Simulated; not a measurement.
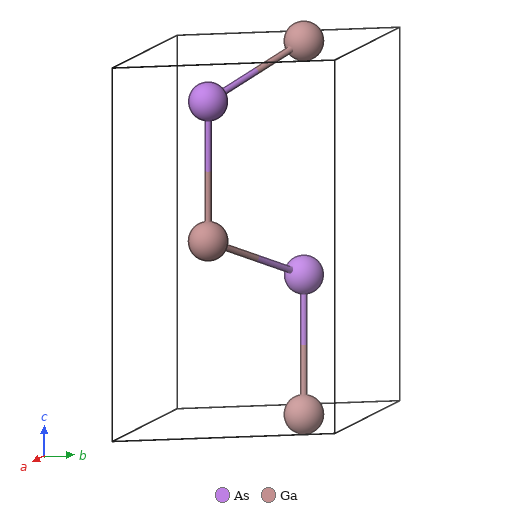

System: GaAs, space group P6_3mc (No. 186). The picture shows the conventional cell.

Starting cell:
```cif
data_structure
_symmetry_space_group_name_H-M 'P 1'
_symmetry_Int_Tables_number 1
_cell_length_a 3.9936
_cell_length_b 3.9936
_cell_length_c 6.5861
_cell_angle_alpha 90.000
_cell_angle_beta 90.000
_cell_angle_gamma 120.000
_cell_volume 90.97
loop_
_atom_site_label
_atom_site_type_symbol
_atom_site_fract_x
_atom_site_fract_y
_atom_site_fract_z
_atom_site_occupancy
As1 As 0.66667 0.33333 0.87402 1
As2 As 0.33333 0.66667 0.37402 1
Ga1 Ga 0.66667 0.33333 0.49998 1
Ga2 Ga 0.33333 0.66667 0.99998 1
```

Method: plane-wave DFT, no spin polarisation; energies at scaled volumes of the given cell, shape and fractions fixed, counted from the fit's minimum, third-order Birch-Murnaghan fit. Level: PBEsol.

k mesh 8×8×4; occupations Fermi–Dirac; smearing width 0.05 eV; potentials built-in PAW; wave cutoff 420 eV; density cutoff 1680 eV.

What does the calculation give for the energy against volume? The volume takes the values 21.38, 21.83, 22.29, 22.74, 23.20, 23.65, 24.11 Å³/atom.

A third-order Birch–Murnaghan fit gives V0 = 22.64 Å³/atom, B0 = 68.8 GPa and B′ = 4.9. The energy is 16.84 meV/atom at volume 21.38 Å³/atom and 18.10 meV/atom at 24.11 Å³/atom; the lowest computed point is at volume 22.74 Å³/atom (0.09 meV/atom), in a single well.

| volume (Å³/atom) | energy (meV/atom) |
| --- | --- |
| 21.38 | 16.84 |
| 21.83 | 6.60 |
| 22.29 | 1.19 |
| 22.74 | 0.09 |
| 23.20 | 2.84 |
| 23.65 | 8.98 |
| 24.11 | 18.10 |

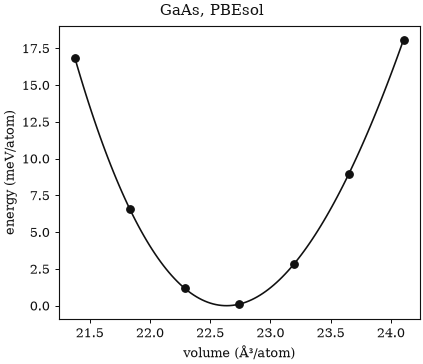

Caveats: the atomic fractions, and in a volume scan the shape, are frozen while scaling, which makes layered, chain and framework solids too stiff.

Time and hardware: a run of the PBEsol equation of state behind this (4 atoms in its input) took 51 s on one thread of Intel Xeon at 2.3 GHz. The host was shared, and the program was a development build.
